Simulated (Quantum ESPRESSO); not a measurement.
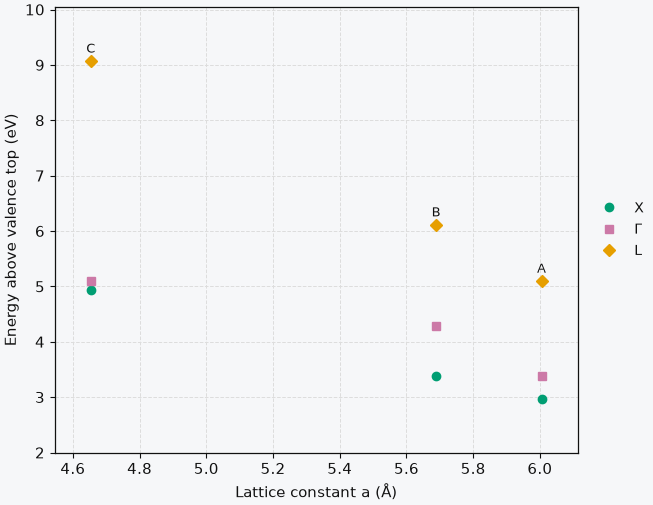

Lowest conduction level at each named k point, counted from the valence-band top at Γ, for three antifluorite-type crystals against the lattice constant, each in its database cell. All by Quantum ESPRESSO with PBE, without spin-orbit coupling, no moments; potentials: SSSP 1.3 efficiency PBE.

Which letter is which compound? They are Li2O, Li2Se and Li2S.

Answer. A is Li2Se; B is Li2S; C is Li2O.

How does the value at Γ change from O to Se?

Answer. Li2O 5.10, Li2S 4.29 and Li2Se 3.38 eV: it falls at each step to the heavier element.

With the valence top at Γ, which of these have their lowest conduction level there too?

Answer. Not one of them; Li2O has it at X, Li2S has it at X and Li2Se has it at X.

| compound | a (Å) | k mesh | X (eV) | Γ (eV) | L (eV) |
| --- | --- | --- | --- | --- | --- |
| Li2O | 4.654 | 10×10×10 | 4.94 | 5.10 | 9.07 |
| Li2S | 5.689 | 8×8×8 | 3.39 | 4.29 | 6.11 |
| Li2Se | 6.005 | 8×8×8 | 2.97 | 3.38 | 5.10 |

LDA, GGA and most meta-GGA functionals understate gaps. Li2O: the cell comes from a database of computed structures, and whether it is the stable form of this composition wasn't checked. Li2Se: spin-orbit coupling is left out, which matters for Se. The cells aren't all at rest for this functional, so they lie at different pressures.

Cost: 3 timed runs behind this (PBE single point; inputs of 3 atoms) needed 13 to 22 s of wall time each, on one thread of various AMD EPYC and Arm Neoverse processors. The hosts were shared with other jobs, which can slow a run. Quantum ESPRESSO was version 7.5.
